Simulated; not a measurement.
Given this structure:

```cif
data_structure
_symmetry_space_group_name_H-M 'F -4 3 m'
_symmetry_Int_Tables_number 216
_cell_length_a 5.5400
_cell_length_b 5.5400
_cell_length_c 5.5400
_cell_angle_alpha 90.000
_cell_angle_beta 90.000
_cell_angle_gamma 90.000
_cell_volume 170.03
loop_
_atom_site_label
_atom_site_type_symbol
_atom_site_symmetry_multiplicity
_atom_site_Wyckoff_symbol
_atom_site_fract_x
_atom_site_fract_y
_atom_site_fract_z
_atom_site_occupancy
Be1 Be 4 a 0.00000 0.00000 0.00000 1
Te1 Te 4 c 0.25000 0.75000 0.75000 1
```

Question: Summarise the structure in words.

Answer: The solid is BeTe. Space group F-43m (No. 216), lattice face-centred cubic. It adopts the structure known as zinc blende (sphalerite type). Content of the cell: 4 Be, 4 Te (Z = 4). Each Be atom has four Te in a tetrahedral arrangement at 2.40 Å around it. Te bonds to four Be in a tetrahedral arrangement at 2.40 Å. The bonds build a three-dimensional framework.

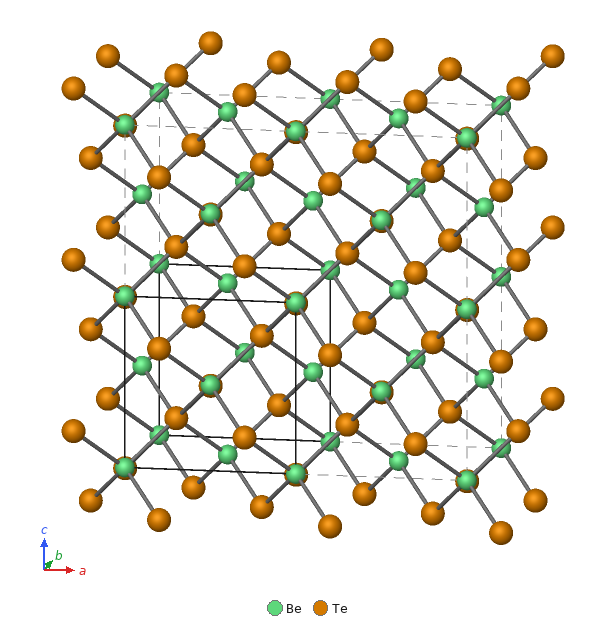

An orthographic ball-and-stick view of the structure, slightly off an axis. A 2×1×2 array of cells is drawn; the conventional unit cell has the solid edges. Some neighbours outside the box are added.

The model was built from a structure as deposited in the Crystallography Open Database. Earlier steps of the study may have refined or changed the cell and positions. It went into a calculation with the program.

At this level of theory the cell isn't at rest (compressed, at 4 GPa), so its distances can differ from those at equilibrium, the more so the softer the solid.

Cost: the PBE single point behind this (16 atoms in its input) took 5 s of wall time on 4 threads (processor not recorded). Command: `dft run input.yaml --threads 4 --pin off --max-ram 5120MiB --backend cpu --events-out ev --progress --plain --runs-dir out`. The program was a development build.
